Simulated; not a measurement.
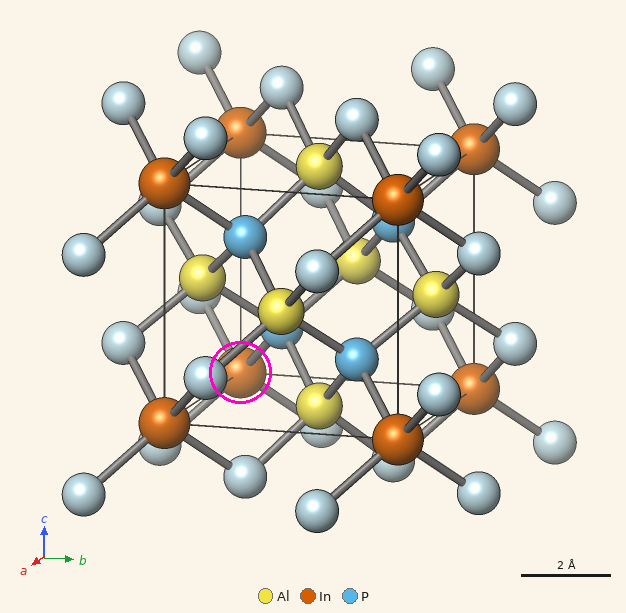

Structure drawing (ball-and-stick), viewed slightly off an axis. The parallelepiped is the conventional unit cell. The bonded neighbours beyond the faces are included, in fainter colours.

Edges and angles: a = 5.581 Å, b = 5.581 Å, c = 5.581 Å, α = 90.00°, β = 90.00°, γ = 90.00°.

Bonding distances used: Al–P up to 2.96 Å, In–P up to 3.18 Å (cut-off distances).

Which compound is drawn?

Answer. Al$_{3}$InP$_{4}$. The cell holds 3 Al, 1 In, 4 P, counting shared atoms by their share.

What sits at the ringed site, and what is around it?

Answer. It is the only indium atom in the cell, bonded to four P in a tetrahedral arrangement at about 2.5 Å.

How is P coordinated?

Answer. Three Al and one In in a tetrahedral arrangement (about 2.4 Å to Al, 2.5 Å to In).

Give the coordination environment of Al.

Answer. Four P in a tetrahedral arrangement at about 2.4 Å.

In how many dimensions do the bonds extend?

Answer. The bonds build a three-dimensional framework.

Starting structure: a structure listed in the Materials Project, with elements exchanged, so it need not be a known form of the compound. This is the structure after a relaxation with DFT r2SCAN, scalar-relativistic, plane waves, PAW.

The r2SCAN cell relaxation behind this (8 atoms in its input) needed 28 s of wall time on 2 threads of Arm Neoverse V1, with a peak memory of 0.77 GiB. The command was `dft run input.yaml --threads 2 --pin off --max-ram 5120MiB --backend cpu --events-out ev --progress --plain --runs-dir out`. The host was shared with other jobs. The program was a development build.
